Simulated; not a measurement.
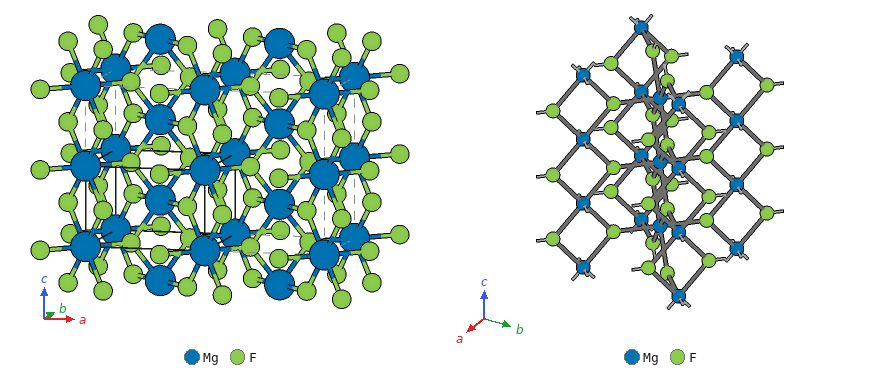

Left: the structure. Right: its underlying net. Nodes are coloured by element. Edges to nodes outside the piece are drawn as stubs.

The compound is MgF₂ (space group P4_2/mnm, No. 136), taken as the geometry relaxed with DFT PBEsol, scalar-relativistic, plane waves, PAW.

Bonds are taken as F–Mg below 2.3 Å; no other contact counts. Atoms with one bond or none are removed and atoms with two bonds are replaced by edges, until no such atom is left.

The result is a binodal (3,6)-connected, three-periodic net: F is a 3-connected node; Mg is a 6-connected node, in the ratio 2:1. It is the rtl net, known from rutile. It is a single net, without interpenetration.

```
node  links  point symbol              coordination sequence
   F      3          4·6²   3 14 19 62 51 144 99 254 163 400
  Mg      6     4²·6¹⁰·8³  6 10 38 34 102 74 198 130 326 202
```

Run time: the PBEsol cell relaxation behind this (6 atoms in its input) needed 53 s on 4 threads of Intel Xeon at 2.5 GHz (Skylake/Cascade Lake), with a peak memory of 0.44 GiB. The host was shared, so the time is rough. The program was a development build.
